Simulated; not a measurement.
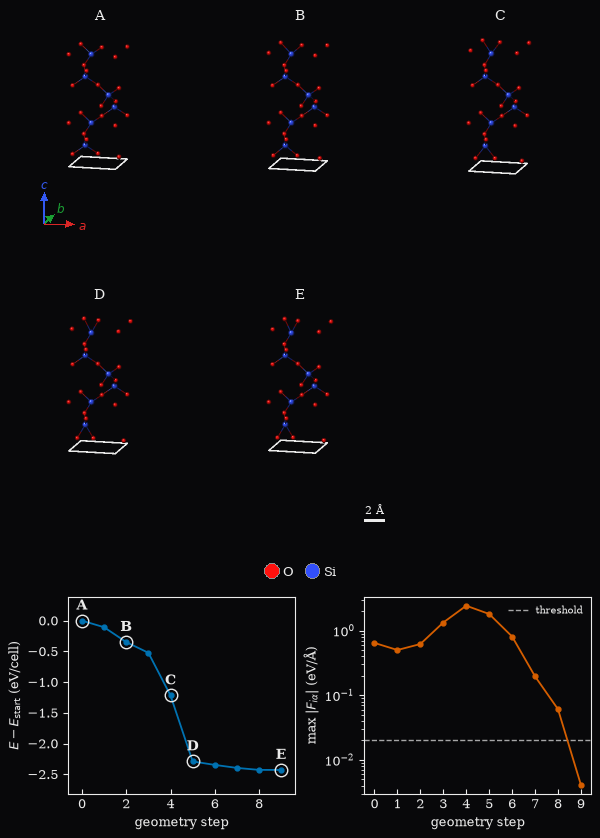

Frames of a relaxation of a slab of composition Si₃O₇ (cut from the I-42d phase), marked on the history of the run. Style: ball-and-stick. Shown: the cell of the calculation, outlined in the plane, without the vacuum (origin shifted), slightly off an axis.

Case: (0 0 1) slab, atoms relaxed. The slab is the (0 0 1) face of SiO2.

Theory: DFT PBE, scalar-relativistic, plane waves, PAW. (plane-wave cutoff 420 eV; k-point mesh 5 × 5 × 1; occupations gaussian; smearing width 0.05 eV; no spin polarisation; dipole correction; atoms relaxed in a fixed cell; force threshold 0.02 eV/Å; at most 60 steps)

Question: Describe the path.

Answer: After 9 geometry steps the energy has fallen by 2.429 eV per cell of the calculation. Largest force component: 0.65 eV/Å at the start, 0.0041 eV/Å at the end. The largest moves relative to the structure's centre, 0.73 Å, are those of O atoms. By element the largest moves are O 0.73 Å, Si 0.03 Å. The cell stays as it was. Among the contacts that change: O–O 2.678 → 1.642 Å. Bond angles that change, for instance: O–Si–O 110.9° → 60.5°, O–Si–O 108.8° → 121.4°, O–Si–O 108.8° → 119.6°. From step 0 to 2: O atoms move most (0.25 Å), energy −0.349 eV per cell of the calculation. From step 2 to 4: O atoms move most (0.37 Å), energy −0.869 eV per cell of the calculation. From step 4 to 5: O atoms move most (0.20 Å), energy −1.073 eV per cell of the calculation. From step 5 to 9: O atoms move most (0.10 Å), energy −0.139 eV per cell of the calculation.

```json
{"step": "0", "E − E(0), meV/atom": "0.00", "largest force component, eV/Å": "0.6452"}
{"step": "1", "E − E(0), meV/atom": "-5.38", "largest force component, eV/Å": "0.5010"}
{"step": "2", "E − E(0), meV/atom": "-17.44", "largest force component, eV/Å": "0.6202"}
{"step": "3", "E − E(0), meV/atom": "-26.16", "largest force component, eV/Å": "1.3350"}
{"step": "4", "E − E(0), meV/atom": "-60.89", "largest force component, eV/Å": "2.4281"}
{"step": "5", "E − E(0), meV/atom": "-114.53", "largest force component, eV/Å": "1.8078"}
{"step": "6", "E − E(0), meV/atom": "-117.36", "largest force component, eV/Å": "0.8097"}
{"step": "7", "E − E(0), meV/atom": "-119.80", "largest force component, eV/Å": "0.1959"}
{"step": "8", "E − E(0), meV/atom": "-121.41", "largest force component, eV/Å": "0.0609"}
{"step": "9", "E − E(0), meV/atom": "-121.46", "largest force component, eV/Å": "0.0041"}
```

Run time: the PBE relaxation behind this (20 atoms in its input) took 6.7 min (wall time) on 2 threads of Arm Neoverse V2, with a peak memory of 1.2 GiB. Command: `dft run input.yaml --threads 2 --pin off --max-ram 5120MiB --backend cpu --events-out ev --progress --plain --runs-dir out`. The host was shared, and the program was a development build.
